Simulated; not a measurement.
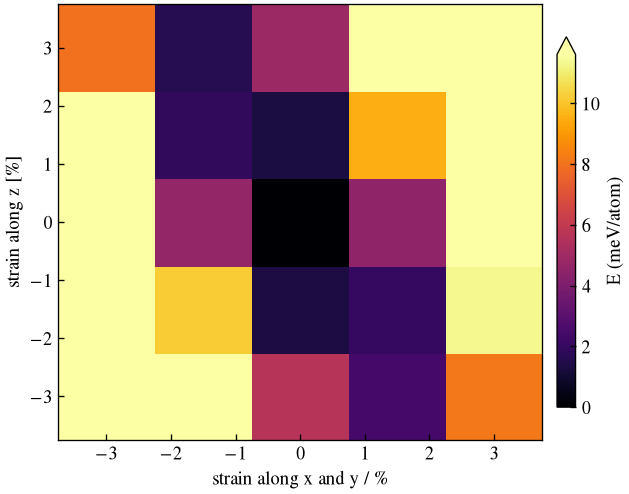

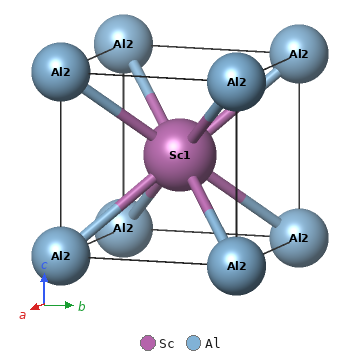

Energy landscape of ScAl (Pm-3m, No. 221; 2 atoms in the cell). The cell is strained homogeneously, by one strain along x and y and another along z, with fractional coordinates fixed (x, y and z along the cube axes). The first coordinate is: strain along x and y; the second: strain along z. The scan uses a 5 × 5 grid. All energies are given in meV/atom relative to the lowest grid point. The reference cell is the one listed in the database, not relaxed at this level. Level of theory: DFT r2SCAN, scalar-relativistic, plane waves, PAW. Settings: cutoff 500 eV, k-mesh 14×14×14, gaussian smearing 0.15 eV, no spin polarisation.

Drawn: one coloured cell a grid point, one colour for all values above the top of the scale. The second picture is the structure at the lowest point

Q: Describe this landscape.

A: The lowest grid point is at strain along x and y = 0.0 %, strain along z = 0.0 %. It is the only kind of minimum in the scanned range. The highest grid point, strain along x and y = −3.0 %, strain along z = −3.0 %, lies 42.9 meV/atom above the lowest.
